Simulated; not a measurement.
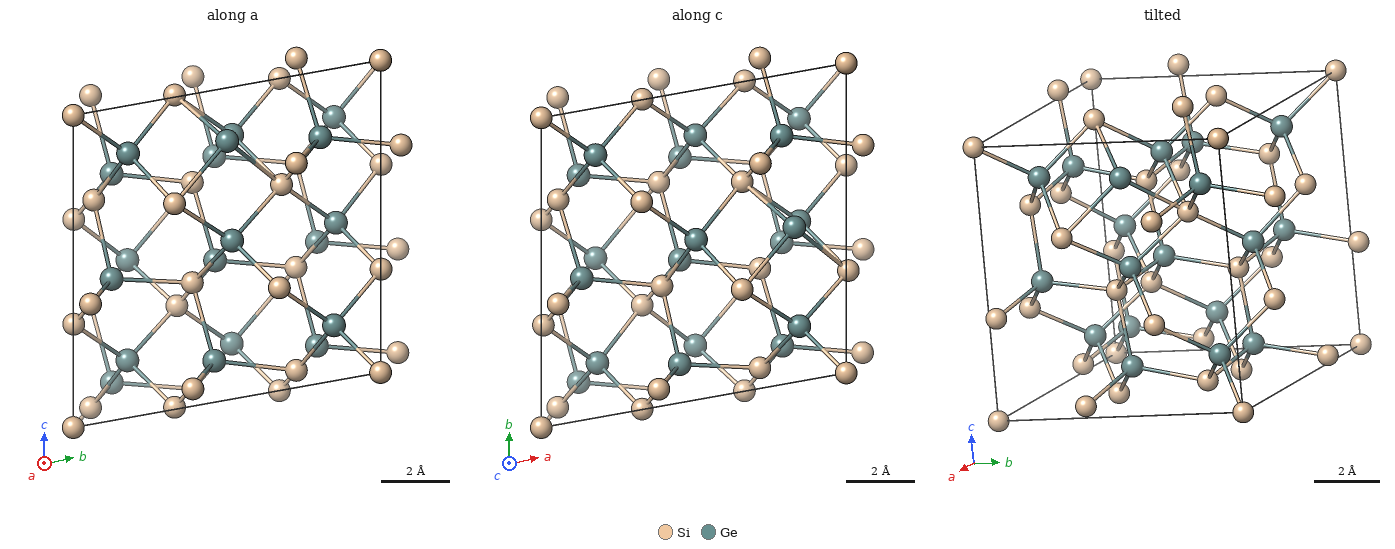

An orthographic ball-and-stick view of the structure, along the a axis, along the c axis and slightly off an axis. The lines enclose the simulation cell; boundary atoms appear with their images. Some neighbours outside the box are added.

What does the picture show?

The material is Si₁₈Ge₁₉. The cell holds 37 atoms (18 Si, 19 Ge), Z = 1. The bonds build a three-dimensional framework.

Its origin is a structure listed in the Materials Project, repeated into a supercell with a point defect put in. The atoms were relaxed in a fixed cell with DFT PBE, scalar-relativistic, plane waves, PAW.

Cost: the PBE relaxation behind this (37 atoms in its input) took 2.6 min of wall time on 4 threads of Arm Neoverse V2, with a peak memory of 3.3 GiB. The host was shared with other jobs. The program was a development build.
